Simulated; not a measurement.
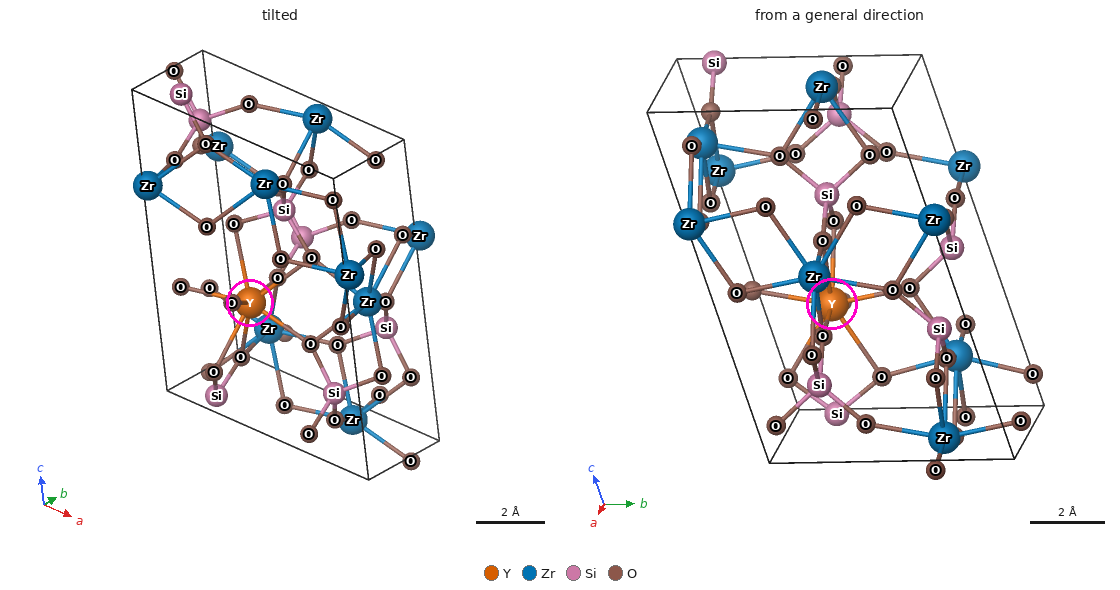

An orthographic ball-and-stick view of the structure, slightly off an axis and from a general direction. The supercell is outlined; an atom on or near a face, edge or corner is repeated at each equivalent position. The host is ZrSiO₄, in a cell of 36 sites, and the cell carries a charge of -1. A ring marks the defect's site.

**What kind of defect was put in?**

Yttrium on a zirconium site (a substitutional impurity). It is bonded to eight O at about 2.2 to 2.4 Å. Some metal-metal contacts may not be counted.

The atoms were relaxed in the host's cell with DFT PBE, scalar-relativistic, plane waves, PAW.

The PBE relaxation behind this (36 atoms in its input) took 22 s of wall time on 4 threads of Intel Xeon 6975P-C (Granite Rapids), with a peak memory of 1.7 GiB. The machine was shared, and the program was a development build.
